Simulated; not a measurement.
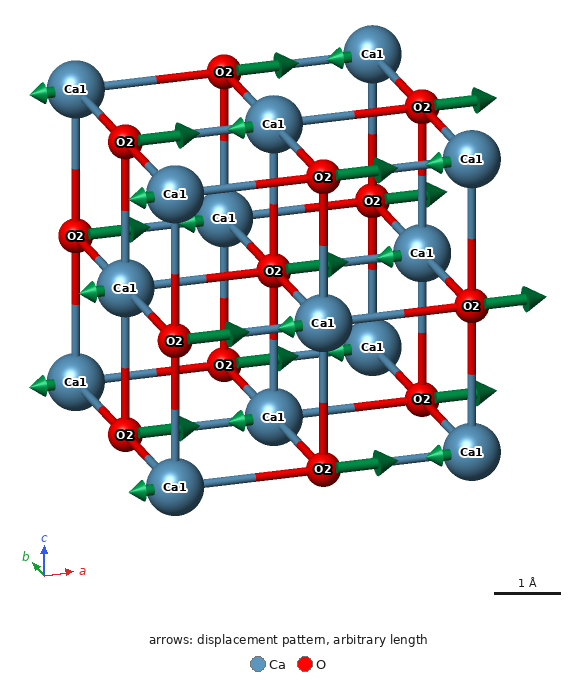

One vibrational mode of crystalline CaO relaxed at 1 GPa at the zone centre. The green arrows give the relative displacements of the atoms. A ball-and-stick model of the conventional cell (4 times the calculation's cell), seen from a free direction. Lengths and directions refer to the drawn axes.

All numbers below come from DFT PBEsol, scalar-relativistic, plane waves, PAW.

Input
```yaml
crystal:
  lattice:
    - [0.0, 2.3768048014, 2.3768048014]
    - [2.3768048014, 0.0, 2.3768048014]
    - [2.3768048014, 2.3768048014, 0.0]
  atoms:
    - { symbol: Ca, position: [0.0, 0.0, 0.0] }
    - { symbol: O, position: [0.5, 0.5, 0.5] }
basis:
  ecutwfc: 420
kpoints:
  mp_grid: { grid: [8, 8, 8] }
hamiltonian:
  xc: pbesol
scf:
  occupations: { method: fixed }
output:
  eigenvalues: true
phonons:
  method: dfpt
  dielectric: true
  rigid_motions: translations
  eigenvectors: true
```

Run as
```bash
dft run input.yaml --threads 1 --pin off --max-ram 1228MiB --backend cpu --events-out ev --progress --plain --runs-dir out
```

Frequencies are those without the non-analytic (LO–TO) term.

> Give the symmetry, activity and frequency of this mode.

This is the T₁u mode (triply degenerate; one member of the set is drawn) at 34.6 meV, the only optical level, infrared-active by symmetry. The O sublattice moves against the Ca sublattice, along a; it stretches the shortest Ca–O bonds (2.38 Å); the kinetic energy is shared as O 71 %, Ca 29 %. Its infrared intensity is 34 (D/Å)²/amu for the set. The value is the transverse one; the longitudinal partner lies at 556 cm⁻¹.

Timing: the PBEsol phonon run behind this took 39 s of wall time on one thread (processor not recorded). The program was a development build.
